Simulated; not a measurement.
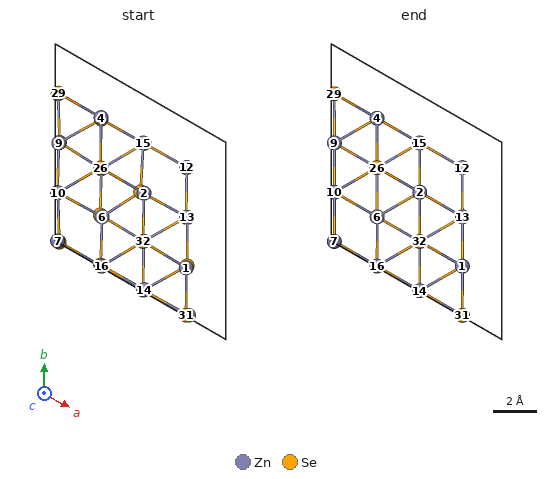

The structure of a crystal of ZnSe (set up in P1) before (left) and after (right) a relaxation, at one scale.

The picture is a ball-and-stick view of the cell of the calculation (origin shifted), seen along the c axis.

The calculation used an electronic-structure code, DFT PBE, scalar-relativistic, plane waves, PAW.

Input file:
```yaml
crystal:
  lattice:
    - [-5.7317611755, 5.7317611755, -5.7317611755]
    - [-5.7317611755, -5.7317611755, 5.7317611755]
    - [5.7317611755, 5.7317611755, 5.7317611755]
  atoms:
    - { symbol: Zn, position: [0.7472517949, 0.7388122341, 0.495936227] }
    - { symbol: Zn, position: [0.5001337312, -0.0057012246, 0.4990289182] }
    - { symbol: Zn, position: [0.497365237, 0.749330426, 0.7457148513] }
    - { symbol: Zn, position: [0.2482928993, 0.2519770529, 0.4997165045] }
    - { symbol: Zn, position: [0.2502332435, -0.0066331962, 0.7407792461] }
    - { symbol: Zn, position: [0.2546269649, 0.7521831444, 0.0016841607] }
    - { symbol: Zn, position: [-0.0065581958, 0.4985343503, 0.4946529779] }
    - { symbol: Zn, position: [-0.0029842212, 0.2465222492, 0.7620839074] }
    - { symbol: Zn, position: [0.000613371, -0.0001923634, 0.0080790601] }
    - { symbol: Zn, position: [-0.0044880297, 0.7445769252, 0.2436707682] }
    - { symbol: Zn, position: [0.7604368569, 0.5049349758, 0.7566070613] }
    - { symbol: Zn, position: [0.7503097357, 0.25017983, 0.0039605082] }
    - { symbol: Zn, position: [0.7543245489, -0.0012256145, 0.2579318258] }
    - { symbol: Zn, position: [0.5019003173, 0.5058136665, 0.0003356768] }
    - { symbol: Zn, position: [0.4959335525, 0.2469310318, 0.2437741536] }
    - { symbol: Zn, position: [0.2509770518, 0.4993851482, 0.241536934] }
    - { symbol: Se, position: [0.0049209698, 0.0051067801, 0.7578114481] }
    - { symbol: Se, position: [0.7495279637, 0.2480084869, 0.7511046079] }
    - { symbol: Se, position: [0.7474020991, -0.0042277481, -0.0085602741] }
    - { symbol: Se, position: [0.4954513035, 0.4994771903, 0.7511696844] }
    - { symbol: Se, position: [0.5014231538, 0.2475621564, -0.0012407773] }
    - { symbol: Se, position: [0.4801008465, -0.0083555535, 0.2318289764] }
    - { symbol: Se, position: [0.2431171481, 0.755136302, 0.7464120427] }
    - { symbol: Se, position: [0.2456668397, 0.5024216595, -0.0055083668] }
    - { symbol: Se, position: [0.249359268, 0.2441424481, 0.2464661999] }
    - { symbol: Se, position: [0.2458891615, -0.0042523936, 0.4959316767] }
    - { symbol: Se, position: [-0.0070988082, 0.7444819666, -0.0055547535] }
    - { symbol: Se, position: [0.0031497863, 0.4974098488, 0.2526497213] }
    - { symbol: Se, position: [-0.0010968471, 0.2514684785, 0.4953200968] }
    - { symbol: Se, position: [0.7528375703, 0.7516855203, 0.2569537832] }
    - { symbol: Se, position: [0.7466393198, 0.4984317353, 0.4921732305] }
    - { symbol: Se, position: [0.4944209611, 0.7463799382, 0.4897810559] }
basis:
  ecutwfc: 420
  xc_grid: 2
kpoints:
  mp_grid: { grid: [2, 2, 2], shift: [0.5, 0.5, 0.5] }
hamiltonian:
  xc: pbe
scf:
  occupations: { method: gaussian, width: 0.02 }
output:
  forces: true
  stress: false
  eigenvalues: true
relax:
  adjacent_minimum: "off"
  f_tol: 0.03
  max_steps: 25
```

Launched with:
```bash
dft run input.yaml --threads 8 --pin off --max-ram 16384MiB --backend cpu --events-out ev --progress --plain --runs-dir out
```

### Describe what moved and what it gained.

The atom that moves furthest is Se22 (0.17 Å roughly along [3 1 3]). By element the largest moves are Se 0.17 Å, Zn 0.14 Å. The cell doesn't change. Some distances before and after: Zn8–Se29 2.671 → 2.483 Å, Zn6–Se22 2.303 → 2.479 Å, Zn13–Se22 2.622 → 2.483 Å, Zn13–Se19 2.613 → 2.482 Å. Among the angles between lasting bonds that change: Zn2–Se22–Zn13 101.0° → 109.5°, Zn6–Se22–Zn15 115.2° → 109.3°, Se19–Zn13–Se22 103.7° → 109.3°. The space group, which depends on the tolerance, stays P1 (No. 1). After 2 accepted moves (3 points after the start) the energy has fallen by 19.1 meV per atom. The largest force component goes from 1.5 to 0.01 eV/Å. 1 step only repeated the SCF at the same geometry. Cost: 95 s on 8 threads of Arm Neoverse V1, on a shared host, peak memory 3.9 GiB.
